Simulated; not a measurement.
## Two runs on Te

System: Te (Im-3m, 1 atom in the cell).
Method of run 1: DFT PBEsol, scalar-relativistic, plane waves, PAW, no spin polarisation.

The structure was made by swapping elements on the sites of another compound; it need not be a known phase. Text and figures count atoms from 1; the logs count them from 0 in places.

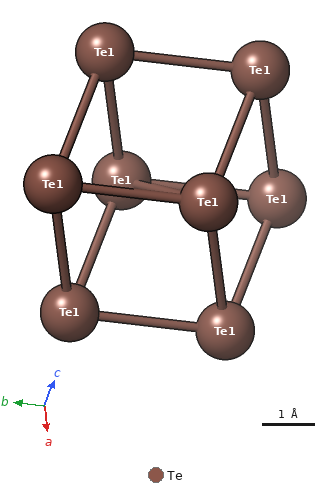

The input geometry (ball-and-stick view of the cell of the calculation, seen at an oblique angle; atoms are numbered from 1 in the order of the input).

## Input, run 1
```yaml
crystal:
  lattice:
    - [-1.8030243851, 1.8030243851, 1.8030243851]
    - [1.8030243851, -1.8030243851, 1.8030243851]
    - [1.8030243851, 1.8030243851, -1.8030243851]
  atoms:
    - { symbol: Te, position: [0.0, 0.0, 0.0] }
basis:
  ecutwfc: 420
kpoints:
  mp_grid: { grid: [8, 8, 8] }
hamiltonian:
  xc: pbesol
scf:
  occupations: { method: gaussian, width: 0.1 }
output:
  forces: true
  stress: true
  eigenvalues: true
```

Command:
```bash
dft run input.yaml --threads 1 --pin off --max-ram 1331MiB --backend cpu --events-out ev --progress --plain --runs-dir out
```

Hardware: 1 thread of an x86-64 CPU, shared host.

## Output, shortened to warnings, some set-up lines, iterations and results (run 1)
```
Basis set: ecut = 420 eV, 459 PW (Γ), exchange–correlation on 48×48×48 points (8 copies of the dense FFT grid, shifted against one another)
Symmetry: 48 space group operations
k-points: 29 of 512
Initial density: superposition of atomic densities (neutral atoms: chi_scale 0, normalization atom), corrected by the library's trained network
[...]
SCF iter   1: F=—  HF=-6901.201738 eV  |F-HF|=—  |Δ(HF+E_count)|=         —  Δρ=2.60e-3  dr2=4.35e-4  ethr=1.77e-3  ⟨swp⟩=5.2  Hψ=2063  notcnv=0
SCF iter   2: F=—  HF=-6901.201229 eV  |F-HF|=—  |Δ(HF+E_count)|=   5.09e-4  Δρ=1.23e-3  dr2=1.04e-4  ethr=2.72e-6  ⟨swp⟩=2.1  Hψ=662  notcnv=0
SCF iter   3: F=—  HF=-6901.201315 eV  |F-HF|=—  |Δ(HF+E_count)|=   8.61e-5  Δρ=3.02e-4  dr2=2.51e-5  ethr=6.52e-7  ⟨swp⟩=2.0  Hψ=569  notcnv=0
SCF iter   4: F=—  HF=-6901.201293 eV  |F-HF|=—  |Δ(HF+E_count)|=   2.17e-5  Δρ=1.46e-4  dr2=5.06e-6  ethr=1.57e-7  ⟨swp⟩=2.8  Hψ=628  notcnv=0
SCF iter   5: F=-6901.201290 eV  HF=-6901.201290 eV  |F-HF|=8.48e-8  |Δ(HF+E_count)|=   3.46e-6  Δρ=1.53e-5  dr2=7.22e-8  ethr=3.16e-8  ⟨swp⟩=2.0  Hψ=569  notcnv=0
SCF iter   6: F=-6901.201290 eV  HF=-6901.201290 eV  |F-HF|=1.83e-8  |Δ(HF+E_count)|=   3.88e-8  Δρ=6.52e-6  dr2=1.37e-8  ethr=4.52e-10  ⟨swp⟩=3.9  Hψ=1775  notcnv=0
SCF 1 converged in 6 iterations: F = -6901.201290 eV  dr2 = 1.37e-8
SCF converged after 6 iterations
Free energy (F): -6901.201290 eV
Harris-Foulkes:  -6901.201290 eV  (|F-HF|=1.83e-8)
Internal energy: -6901.194166 eV  (E = F + TS)
E sigma→0 (E₀):  -6901.197728 eV
Entropy (-TS):   -0.007124 eV (-7.124 meV/atom)
Fermi energy:    14.384540 eV
--- Per-component energies (eV) ---
  E_band       = -176.079032
  E_kinetic    = 183.909600
  E_local      = -849.671169  (includes V_loc(G=0)·N_el)
  E_nonlocal   = -308.004172
  E_hartree    = 641.856677
  E_xc         = -125.271393
  E_vxc        = -106.626073  (∫ρ·V_xc dr)
  E_paw        = -4584.272011  (= ΣΔE_a)
  E_vpaw       = -379.405962  (= ΣTr[D̂ρ^β])
  E_aug_tail   = -0.000253  (compensation charges beyond the density's cutoff)
  E_ewald      = -1860.116260
  E_core_change = 0.374815  (= ΣΔE_core)
  E_smearing   = -0.007124  (= −TS)
  E_closure    = -0.000000  (closes the sum)
  Σ components = -6901.201290   (vs F -6901.201290, Δ=0.00e0)
--- Forces (eV/Å), atoms counted from 1 ---
  atom   1  Te    -0.00000000     0.00000000     0.00000000
  max |Σ_I F_I| component: 1.44e-31 eV/Å
--- Stress (GPa, compression-positive) ---
       13.177779      -0.000000       0.000000
       -0.000000      13.177779      -0.000000
        0.000000       0.000000      13.177779
  P = ⅓ Tr σ = 13.1778 GPa (131.778 kbar)
```

For run 2 the input was changed thus:
```diff
-  mp_grid: { grid: [8, 8, 8] }
+  mp_grid: { grid: [16, 16, 16] }
+  populations: true
+  write_density: true
+  write_potential: true
+  elf: true
+  volumetric_format: npy
```

How does run 2 compare with run 1?

The free energy of run 2 is 43.5 meV per atom higher, which measures how much it depends on this numerical setting. The pressure goes from 13.18 to 12.76 GPa. The number of SCF iterations is the same. The irreducible k-points go from 29 to 145.

## Output, shortened to warnings, some set-up lines, iterations and results (run 2)
```
Basis set: ecut = 420 eV, 459 PW (Γ), exchange–correlation on 48×48×48 points (8 copies of the dense FFT grid, shifted against one another)
Symmetry: 48 space group operations
k-points: 145 of 4096
Initial density: superposition of atomic densities (neutral atoms: chi_scale 0, normalization atom), corrected by the library's trained network
[...]
SCF iter   1: F=—  HF=-6901.158423 eV  |F-HF|=—  |Δ(HF+E_count)|=         —  Δρ=2.36e-3  dr2=3.79e-4  ethr=1.77e-3  ⟨swp⟩=5.1  Hψ=10319  notcnv=0
SCF iter   2: F=—  HF=-6901.157789 eV  |F-HF|=—  |Δ(HF+E_count)|=   6.34e-4  Δρ=1.35e-3  dr2=1.51e-4  ethr=2.37e-6  ⟨swp⟩=2.2  Hψ=3371  notcnv=0
SCF iter   3: F=—  HF=-6901.157848 eV  |F-HF|=—  |Δ(HF+E_count)|=   5.94e-5  Δρ=2.57e-4  dr2=1.23e-5  ethr=9.44e-7  ⟨swp⟩=2.0  Hψ=2872  notcnv=0
SCF iter   4: F=—  HF=-6901.157821 eV  |F-HF|=—  |Δ(HF+E_count)|=   2.70e-5  Δρ=1.05e-4  dr2=1.02e-6  ethr=7.71e-8  ⟨swp⟩=2.0  Hψ=2872  notcnv=0
SCF iter   5: F=-6901.157821 eV  HF=-6901.157821 eV  |F-HF|=7.07e-9  |Δ(HF+E_count)|=   8.63e-7  Δρ=1.14e-5  dr2=1.03e-8  ethr=6.40e-9  ⟨swp⟩=2.0  Hψ=2872  notcnv=0
SCF iter   6: F=-6901.157821 eV  HF=-6901.157821 eV  |F-HF|=7.29e-10  |Δ(HF+E_count)|=   9.44e-9  Δρ=1.99e-6  dr2=1.03e-9  ethr=6.42e-11  ⟨swp⟩=6.7  Hψ=11048  notcnv=0
SCF 1 converged in 6 iterations: F = -6901.157821 eV  dr2 = 1.03e-9
SCF converged after 6 iterations
Free energy (F): -6901.157821 eV
Harris-Foulkes:  -6901.157821 eV  (|F-HF|=7.29e-10)
Internal energy: -6901.155000 eV  (E = F + TS)
E sigma→0 (E₀):  -6901.156410 eV
Entropy (-TS):   -0.002820 eV (-2.820 meV/atom)
Fermi energy:    14.831554 eV
--- Per-component energies (eV) ---
  E_band       = -176.114798
  E_kinetic    = 183.921374
  E_local      = -849.613938  (includes V_loc(G=0)·N_el)
  E_nonlocal   = -307.973074
  E_hartree    = 641.845428
  E_xc         = -125.223687
  E_vxc        = -106.573945  (∫ρ·V_xc dr)
  E_paw        = -4584.369406  (= ΣΔE_a)
  E_vpaw       = -379.567077  (= ΣTr[D̂ρ^β])
  E_aug_tail   = -0.000253  (compensation charges beyond the density's cutoff)
  E_ewald      = -1860.116260
  E_core_change = 0.374815  (= ΣΔE_core)
  E_smearing   = -0.002820  (= −TS)
  E_closure    = -0.000000  (closes the sum)
  Σ components = -6901.157821   (vs F -6901.157821, Δ=0.00e0)
--- Forces (eV/Å), atoms counted from 1 ---
  atom   1  Te     0.00000000     0.00000000     0.00000000
  max |Σ_I F_I| component: 8.55e-31 eV/Å
--- Stress (GPa, compression-positive) ---
       12.756468      -0.000000      -0.000000
        0.000000      12.756468       0.000000
       -0.000000      -0.000000      12.756468
  P = ⅓ Tr σ = 12.7565 GPa (127.565 kbar)
--- Löwdin populations: 1 site ---
  site symbol       q [e]
     0     Te     15.9059
  spilling = 0.005878 (of n_electrons = 16.000000)
```

## The two runs side by side

```tsv
quantity	run 1	run 2
outcome	converged	converged
free energy per atom (eV)	−6901.2013	−6901.1578
energy per atom, smearing taken to zero (eV)	−6901.1977	−6901.1564
gap on the mesh (eV)	0.00	0.00
pressure (GPa)	13.18	12.76
largest force (eV/Å)	0.000	0.000
SCF iterations	6	6
irreducible k-points	29	145
plane waves at Γ	459	459
wall time (shared host)	1.8 s	6.6 s
```

For run 1: The cell is under a pressure of 13.2 GPa at this level, so it is not at its volume of zero pressure. For run 2: The cell is under a pressure of 12.8 GPa at this level, so it is not at its volume of zero pressure.
